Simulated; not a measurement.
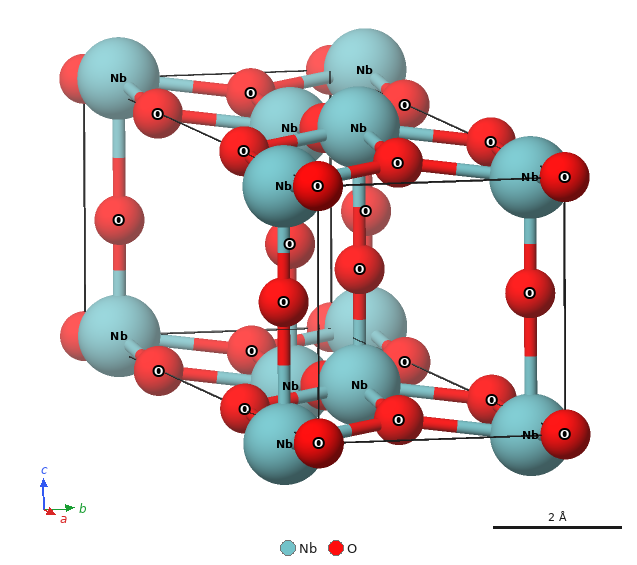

The image is a ball-and-stick drawing of a crystal, viewed slightly off an axis. The parallelepiped is the conventional unit cell.

Lattice: a = 13.512 Å, b = 4.011 Å, c = 4.057 Å, α = 90.00°, β = 90.68°, γ = 90.00°.

Sticks mark Nb–O up to 2.51 Å (cut-off distances).

Read off the composition.

Nb2O5. The cell holds 4 Nb, 10 O, counting shared atoms by their share.

Lattice type?

Base-centred monoclinic.

What is the Hermann-Mauguin symbol of the space group?

C2/m (No. 12), with Nb on 4i, O on 4i, O on 2a and O on 4i.

What extended units do the bonds make?

The bonds build a three-dimensional framework.

Its origin is a structure listed in the Materials Project. The cell was then strained or its atoms displaced on purpose. It was run through an electronic-structure code as a DFT input.

At this level of theory the cell isn't at rest (stretched, at -19 GPa and force components up to 1.4 eV/Å), so its distances can differ from those at equilibrium, the more so the softer the solid.

The PBEsol single point behind this (7 atoms in its input) took 18 s of wall time on 2 threads of Intel Xeon at 2.7 GHz, with a peak memory of 0.7 GiB. The host was shared with other jobs. The program was a development build.
